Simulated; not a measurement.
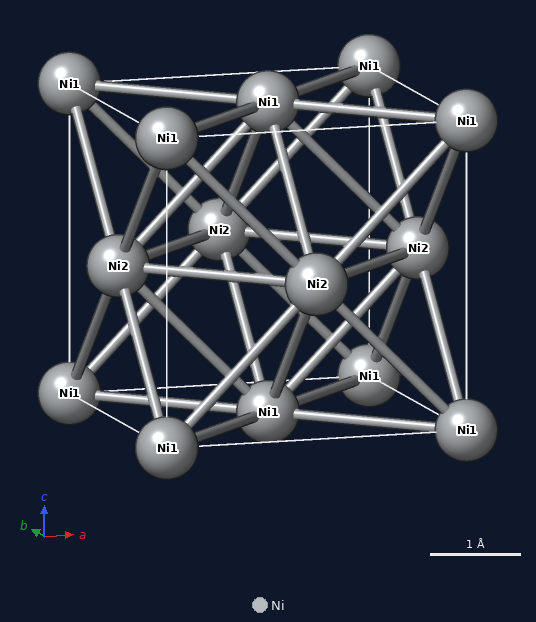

Figure 1. The structure as given in the input (ball-and-stick view of the cell 2 times as large as that of the calculation, set on its symmetry axes, seen slightly off an axis; atoms are numbered from 1 in the order of the input). An atom can appear more than once, as a periodic image. Near neighbours in the periodic cell (some may lie outside the picture): Ni has 12 Ni at 2.50 Å.

# What a change does: single-point calculation on Ni

System: Ni (Fm-3m, 2 atoms in the cell).
Method of the first run: DFT, HSE06, PAW, plane waves, scalar-relativistic, spin-polarised.

The structure derives from an entry of the Crystallography Open Database. Text and figures count atoms from 1; the logs count them from 0 in places.

Input file, the first run:
```yaml
crystal:
  lattice:
    - [-1.76598, -1.76598, -3.53196]
    - [1.76598, -1.76598, 0.0]
    - [-1.76598, -1.76598, 0.0]
  atoms:
    - { symbol: Ni, position: [0.0, 0.0, 0.0], spin: 2.0 }
    - { symbol: Ni, position: [0.5, 0.5, 0.0], spin: 2.0 }
magnetization:
  spin_polarized: true
hamiltonian:
  xc: hse06
  pseudopotentials: { kind: paw }
basis:
  ecutwfc: 420
kpoints:
  mp_grid: { grid: [4, 6, 7] }
scf:
  occupations: { method: fermi_dirac, width: 0.1 }
  lower_state_search: "off"
output:
  forces: true
  stress: true
  write_density: true
  write_potential: true
  elf: true
  volumetric_format: npy
```

Command:
```bash
dft run input.yaml --threads 4 --pin off --max-ram 10240MiB --backend cpu --events-out ev --progress --plain --runs-dir out
```

Hardware: 4 threads of Arm Neoverse V2, 24 GiB of memory available, shared host.

Output, shortened to warnings, some set-up lines, iterations and results (the first run):
```
Warning: crystal.symmetry: narrowed to the stabiliser of the k-point mesh — unitary ops 32 → 8; excluded 24 operations that carry a point of the 4×6×7 mesh (shift [0, 0, 0]) off the mesh (the run samples exactly the mesh kpoints.mp_grid names, as under crystal.symmetry.detect: false, and its converged state has the mesh's symmetry, not the crystal's; ε∞, the Born charges and the force constants …
Warning: output.stress: scf.convergence.dr2_threshold = 1e-7 eV (the SCF's general default) is looser than the 2e-10 eV advised for a printed stress (1e-10 eV for each atom of the cell: 2). What an SCF threshold leaves in a stress goes as its square root, and in the free energy as the threshold itself, and one threshold admits the most on a small cell: of the crystals measured, under no hybrid …
Warning: output.stress: scf.exx.energy_threshold = 1e-6 eV is looser than the 2e-8 eV advised for a stress under a hybrid functional (1e-8 eV for each atom of the cell: 2). Every SCF of the exchange loop can meet its threshold on dr2 while the loop round them stops early: no threshold on dr2 bounds what that leaves in the stress. Set scf.exx.energy_threshold to 2e-8 eV or tighter. The threshold …
Basis set: ecut = 420 eV, 403 PW (Γ), exchange–correlation on 60×36×36 points (8 copies of the dense FFT grid, shifted against one another)
Symmetry: 8 space group operations
k-points: 60 of 168
Initial density: superposition of atomic densities (chi_scale 0.1, normalization cell)
[...]
SCF iter   1: F=—  HF=-11678.942082 eV  |F-HF|=—  |Δ(HF+E_count)|=         —  Δρ=1.27e-1 (↑1.16e-1 ↓1.27e-1)  dr2=2.04e-2  dr2_m=2.96e0  M=1.858 μB ∫|m|=2.085 μB  β_m=0.30  …
SCF iter   2: F=—  HF=-11679.168631 eV  |F-HF|=—  |Δ(HF+E_count)|=   2.27e-1  Δρ=1.01e-1 (↑8.78e-2 ↓1.01e-1)  dr2=2.25e-2  dr2_m=1.78e0  M=1.743 μB ∫|m|=1.979 μB  β_m=0.62  …
SCF iter   3: F=—  HF=-11679.517168 eV  |F-HF|=—  |Δ(HF+E_count)|=   3.49e-1  Δρ=2.36e-2 (↑2.36e-2 ↓8.68e-3)  dr2=1.17e-1  dr2_m=1.17e-2  M=1.353 μB ∫|m|=1.587 μB  β_m=0.49  …
SCF iter   4: F=—  HF=-11679.493931 eV  |F-HF|=—  |Δ(HF+E_count)|=   2.32e-2  Δρ=9.06e-3 (↑3.91e-3 ↓9.06e-3)  dr2=8.03e-3  dr2_m=6.48e-3  M=1.297 μB ∫|m|=1.527 μB  β_m=0.54  …
SCF iter   5: F=—  HF=-11679.494297 eV  |F-HF|=—  |Δ(HF+E_count)|=   3.66e-4  Δρ=3.29e-3 (↑3.29e-3 ↓2.29e-3)  dr2=4.80e-4  dr2_m=1.34e-3  M=1.290 μB ∫|m|=1.499 μB  β_m=0.75  …
[... 128 lines ...]
SCF iter   3: F=—  HF=-11675.408045 eV  |F-HF|=—  |Δ(HF+E_count)|=   9.91e-9  Δρ=2.42e-6 (↑1.27e-6 ↓2.42e-6)  dr2=1.42e-9  dr2_m=4.06e-10  M=1.804 μB ∫|m|=2.377 μB  β_m=0.82  …
SCF iter   4: F=—  HF=-11675.408045 eV  |F-HF|=—  |Δ(HF+E_count)|=   2.65e-9  Δρ=2.45e-6 (↑4.98e-7 ↓2.45e-6)  dr2=1.29e-9  dr2_m=2.54e-10  M=1.804 μB ∫|m|=2.377 μB  β_m=0.91  …
SCF iter   5: F=—  HF=-11675.408046 eV  |F-HF|=—  |Δ(HF+E_count)|=   2.72e-9  Δρ=2.77e-6 (↑2.20e-6 ↓2.77e-6)  dr2=3.00e-9  dr2_m=6.22e-11  M=1.804 μB ∫|m|=2.377 μB  β_m=0.75  …
SCF iter   6: F=-11675.408046 eV  HF=-11675.408046 eV  |F-HF|=2.07e-10  |Δ(HF+E_count)|=  2.73e-11  Δρ=1.08e-6 (↑5.59e-7 ↓1.08e-6)  dr2=3.59e-10  dr2_m=3.36e-11  M=1.804 μB …
SCF 12 converged in 6 iterations: F = -11675.408046 eV  dr2 = 3.59e-10
  Residual-converged pass: ⟨swp⟩=2.5  Hψ=4641  notcnv=0  max |occ|·‖R‖ = 6.7e-7 eV (tolerance 6.7e-7 eV)  dr2=3.60e-10  dr2_m=3.38e-11  dr2_onsite=1.04e-10  max |Δocc| = 1.2e-13
hybrid outer 11: dexx = +7.225e-8 eV, tail = 8.72e-9 eV, Δε = 7.23e-4 eV (about 4.97e-4 eV left of the loop's levels), ΔF = 2.52e-29 eV/Å (tail 1.73e-29)
the last iteration of the SCF fills more bands at one k-point than at another: 18 at σ=↑ k=7 and 20 at σ=↑ k=12; 14 at σ=↓ k=59 and 19 at σ=↓ k=8 (a band counts as filled where it holds over half of its capacity, the bands of one level by their mean; [...]
this state was not tested for a lower state beside it, because the functional holds exact exchange (a hybrid, or Hartree-Fock), whose exchange loop this test does not read (fock_operator); [...]
hybrid SCF converged: 11 outer / 114 inner (+12 warm-up), last move |dexx| = 7.22e-8 eV, tail = 8.72e-9 eV
Magnetization: 1.8035 μB (18.9018 up, 17.0982 down)
Absolute magnetization: 2.3779 μB (∫|ρ↑−ρ↓|, with the PAW one-centre terms)
Spin contamination: 0.1324 ħ² per cell (⟨S²⟩ above its minimum at these occupations)
Per-site moments (μB) at R_I (Å): [(1.0058910814068736, 1.0302075575878509), (1.0058910814068736, 1.0302075575878509)]
Free energy (F): -11675.408046 eV
Frozen-core exchange: fock
Harris-Foulkes:  -11675.408046 eV  (|F-HF|=2.07e-10)
Internal energy: -11675.379881 eV  (E = F + TS)
E sigma→0 (E₀):  -11675.393963 eV
Entropy (-TS):   -0.028164 eV (-14.082 meV/atom)
Fermi energy:    17.916700 eV
--- Per-component energies (eV) ---
  E_band       = -691.564480
  E_kinetic    = 565.264834
  E_local      = -6934.360144  (includes V_loc(G=0)·N_el)
  E_nonlocal   = 1282.453335
  E_hartree    = 2902.140723
  E_xc         = -136.198736
  E_vxc        = -173.807546  (∫ρ·V_xc dr)
  E_exx        = -191.803640  (= α·E_x^exact, valence–valence)
  E_paw        = -3106.145658  (= ΣΔE_a)
  E_vpaw       = -851.791667  (= ΣTr[D̂ρ^β])
  E_aug_tail   = 0.000953  (compensation charges beyond the density's cutoff)
  E_ewald      = -6056.299010
  E_core_change = -0.432539  (= ΣΔE_core)
  E_smearing   = -0.028164  (= −TS)
  E_closure    = -0.000000  (closes the sum)
  Σ components = -11675.408046   (vs F -11675.408046, Δ=0.00e0)
--- Forces (eV/Å), atoms counted from 1 ---
  atom   1  Ni     0.00000000    -0.00000000     0.00000000
  atom   2  Ni     0.00000000    -0.00000000     0.00000000
  max |Σ_I F_I| component: 2.52e-29 eV/Å
--- Stress (GPa, compression-positive) ---
       -0.264586       1.808095      -0.354801
        1.808095      -0.264586      -0.354801
       -0.354783      -0.354783       4.977084
  P = ⅓ Tr σ = 1.4826 GPa (14.826 kbar)
[...]
```

For the second run the input was changed thus:
```diff
-    - { symbol: Ni, position: [0.0, 0.0, 0.0], spin: 2.0 }
-    - { symbol: Ni, position: [0.5, 0.5, 0.0], spin: 2.0 }
+    - { symbol: Ni, position: [0.0, 0.0, 0.0], spin: 0.4 }
+    - { symbol: Ni, position: [0.5, 0.5, 0.0], spin: 0.4 }
```

What does this change do to the results?

The energy is the same within 0.01 meV per atom. The SCF takes 132 iterations against 126.

Output, shortened to warnings, some set-up lines, iterations and results (the second run):
```
Warning: crystal.symmetry: narrowed to the stabiliser of the k-point mesh — unitary ops 32 → 8; excluded 24 operations that carry a point of the 4×6×7 mesh (shift [0, 0, 0]) off the mesh (the run samples exactly the mesh kpoints.mp_grid names, as under crystal.symmetry.detect: false, and its converged state has the mesh's symmetry, not the crystal's; ε∞, the Born charges and the force constants …
Warning: output.stress: scf.convergence.dr2_threshold = 1e-7 eV (the SCF's general default) is looser than the 2e-10 eV advised for a printed stress (1e-10 eV for each atom of the cell: 2). What an SCF threshold leaves in a stress goes as its square root, and in the free energy as the threshold itself, and one threshold admits the most on a small cell: of the crystals measured, under no hybrid …
Warning: output.stress: scf.exx.energy_threshold = 1e-6 eV is looser than the 2e-8 eV advised for a stress under a hybrid functional (1e-8 eV for each atom of the cell: 2). Every SCF of the exchange loop can meet its threshold on dr2 while the loop round them stops early: no threshold on dr2 bounds what that leaves in the stress. Set scf.exx.energy_threshold to 2e-8 eV or tighter. The threshold …
Basis set: ecut = 420 eV, 403 PW (Γ), exchange–correlation on 60×36×36 points (8 copies of the dense FFT grid, shifted against one another)
Symmetry: 8 space group operations
k-points: 60 of 168
Initial density: superposition of atomic densities (chi_scale 0.1, normalization cell)
[...]
SCF iter   1: F=—  HF=-11679.455368 eV  |F-HF|=—  |Δ(HF+E_count)|=         —  Δρ=3.61e-2 (↑3.61e-2 ↓1.28e-2)  dr2=1.20e-1  dr2_m=8.13e-2  M=0.909 μB ∫|m|=0.933 μB  β_m=1.00  …
SCF iter   2: F=—  HF=-11679.445113 eV  |F-HF|=—  |Δ(HF+E_count)|=   1.03e-2  Δρ=1.69e-2 (↑1.69e-2 ↓7.62e-3)  dr2=2.74e-2  dr2_m=1.65e-2  M=0.978 μB ∫|m|=1.046 μB  β_m=1.00  …
SCF iter   3: F=—  HF=-11679.447115 eV  |F-HF|=—  |Δ(HF+E_count)|=   2.00e-3  Δρ=1.03e-2 (↑1.03e-2 ↓4.00e-3)  dr2=1.03e-2  dr2_m=7.05e-3  M=1.033 μB ∫|m|=1.120 μB  β_m=1.00  …
SCF iter   4: F=—  HF=-11679.453699 eV  |F-HF|=—  |Δ(HF+E_count)|=   6.58e-3  Δρ=5.82e-3 (↑5.82e-3 ↓3.93e-3)  dr2=1.08e-3  dr2_m=4.63e-3  M=1.079 μB ∫|m|=1.182 μB  β_m=1.00  …
SCF iter   5: F=—  HF=-11679.462732 eV  |F-HF|=—  |Δ(HF+E_count)|=   9.03e-3  Δρ=5.39e-3 (↑2.75e-3 ↓5.39e-3)  dr2=7.86e-4  dr2_m=3.30e-3  M=1.119 μB ∫|m|=1.233 μB  β_m=1.00  …
[... 134 lines ...]
SCF iter   3: F=—  HF=-11675.408046 eV  |F-HF|=—  |Δ(HF+E_count)|=   5.20e-9  Δρ=1.85e-6 (↑1.26e-6 ↓1.85e-6)  dr2=7.87e-10  dr2_m=2.86e-10  M=1.804 μB ∫|m|=2.377 μB  β_m=0.82 …
SCF iter   4: F=—  HF=-11675.408046 eV  |F-HF|=—  |Δ(HF+E_count)|=   1.24e-9  Δρ=2.44e-6 (↑6.27e-7 ↓2.44e-6)  dr2=1.20e-9  dr2_m=2.16e-10  M=1.804 μB ∫|m|=2.377 μB  β_m=0.91  …
SCF iter   5: F=—  HF=-11675.408046 eV  |F-HF|=—  |Δ(HF+E_count)|=   1.23e-9  Δρ=2.23e-6 (↑1.80e-6 ↓2.23e-6)  dr2=1.94e-9  dr2_m=2.60e-11  M=1.804 μB ∫|m|=2.377 μB  β_m=0.73  …
SCF iter   6: F=-11675.408046 eV  HF=-11675.408046 eV  |F-HF|=3.24e-10  |Δ(HF+E_count)|=  3.86e-10  Δρ=9.64e-7 (↑7.22e-7 ↓9.64e-7)  dr2=3.39e-10  dr2_m=9.87e-12  M=1.804 μB …
SCF 12 converged in 6 iterations: F = -11675.408046 eV  dr2 = 3.39e-10
  Residual-converged pass: ⟨swp⟩=2.2  Hψ=4883  notcnv=0  max |occ|·‖R‖ = 6.6e-7 eV (tolerance 6.6e-7 eV)  dr2=3.38e-10  dr2_m=1.00e-11  dr2_onsite=9.66e-11  max |Δocc| = 2.7e-13
hybrid outer 11: dexx = +3.257e-8 eV, tail = 7.06e-9 eV, Δε = 4.24e-4 eV (about 3.39e-4 eV left of the loop's levels), ΔF = 1.52e-29 eV/Å (tail 1.09e-29)
the last iteration of the SCF fills more bands at one k-point than at another: 18 at σ=↑ k=7 and 20 at σ=↑ k=12; 14 at σ=↓ k=59 and 19 at σ=↓ k=8 (a band counts as filled where it holds over half of its capacity, the bands of one level by their mean; [...]
this state was not tested for a lower state beside it, because the functional holds exact exchange (a hybrid, or Hartree-Fock), whose exchange loop this test does not read (fock_operator); [...]
hybrid SCF converged: 11 outer / 115 inner (+17 warm-up), last move |dexx| = 3.26e-8 eV, tail = 7.06e-9 eV
Magnetization: 1.8035 μB (18.9018 up, 17.0982 down)
Absolute magnetization: 2.3779 μB (∫|ρ↑−ρ↓|, with the PAW one-centre terms)
Spin contamination: 0.1324 ħ² per cell (⟨S²⟩ above its minimum at these occupations)
Per-site moments (μB) at R_I (Å): [(1.005889363023387, 1.0302075575878509), (1.005889363023387, 1.0302075575878509)]
Free energy (F): -11675.408046 eV
Frozen-core exchange: fock
Harris-Foulkes:  -11675.408046 eV  (|F-HF|=3.24e-10)
Internal energy: -11675.379881 eV  (E = F + TS)
E sigma→0 (E₀):  -11675.393963 eV
Entropy (-TS):   -0.028164 eV (-14.082 meV/atom)
Fermi energy:    17.916692 eV
--- Per-component energies (eV) ---
  E_band       = -691.564341
  E_kinetic    = 565.264855
  E_local      = -6934.359942  (includes V_loc(G=0)·N_el)
  E_nonlocal   = 1282.453290
  E_hartree    = 2902.140561
  E_xc         = -136.198744
  E_vxc        = -173.807556  (∫ρ·V_xc dr)
  E_exx        = -191.803640  (= α·E_x^exact, valence–valence)
  E_paw        = -3106.145665  (= ΣΔE_a)
  E_vpaw       = -851.791658  (= ΣTr[D̂ρ^β])
  E_aug_tail   = 0.000953  (compensation charges beyond the density's cutoff)
  E_ewald      = -6056.299010
  E_core_change = -0.432539  (= ΣΔE_core)
  E_smearing   = -0.028164  (= −TS)
  E_closure    = 0.000000  (closes the sum)
  Σ components = -11675.408046   (vs F -11675.408046, Δ=1.82e-12)
--- Forces (eV/Å), atoms counted from 1 ---
  atom   1  Ni     0.00000000    -0.00000000     0.00000000
  atom   2  Ni     0.00000000    -0.00000000     0.00000000
  max |Σ_I F_I| component: 3.16e-29 eV/Å
--- Stress (GPa, compression-positive) ---
       -0.264559       1.808293      -0.354689
        1.808293      -0.264559      -0.354689
       -0.354683      -0.354683       4.977327
  P = ⅓ Tr σ = 1.4827 GPa (14.827 kbar)
[...]
```

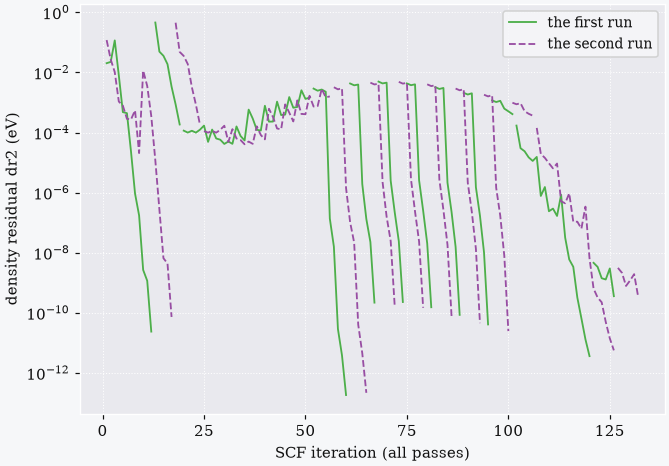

Figure 2. Convergence of the two runs: density residual dr2 against the SCF iteration. A break in a curve parts two SCF passes. The first run takes 126 iterations in all, and the second run takes 132.

The two runs side by side:

| quantity | the first run | the second run |
| --- | --- | --- |
| outcome | converged | converged |
| free energy per atom (eV) | −5837.7040 | −5837.7040 |
| energy per atom, smearing taken to zero (eV) | −5837.6970 | −5837.6970 |
| net moment of the cell (μB) | 1.80 | 1.80 |
| absolute moment of the cell (μB) | 2.38 | 2.38 |
| pressure (GPa) | 1.48 | 1.48 |
| largest force (eV/Å) | 0.000 | 0.000 |
| SCF iterations | 126 | 132 |
| irreducible k-points | 60 | 60 |
| plane waves at Γ | 403 | 403 |
| wall time (shared host) | 55 s | 58 s |

For both runs: Warnings: no lower state was ruled out; the exchange loop's threshold is looser than advised for the stress; the SCF threshold is looser than advised for the printed stress; the k-point mesh lowers the symmetry that the run can use.
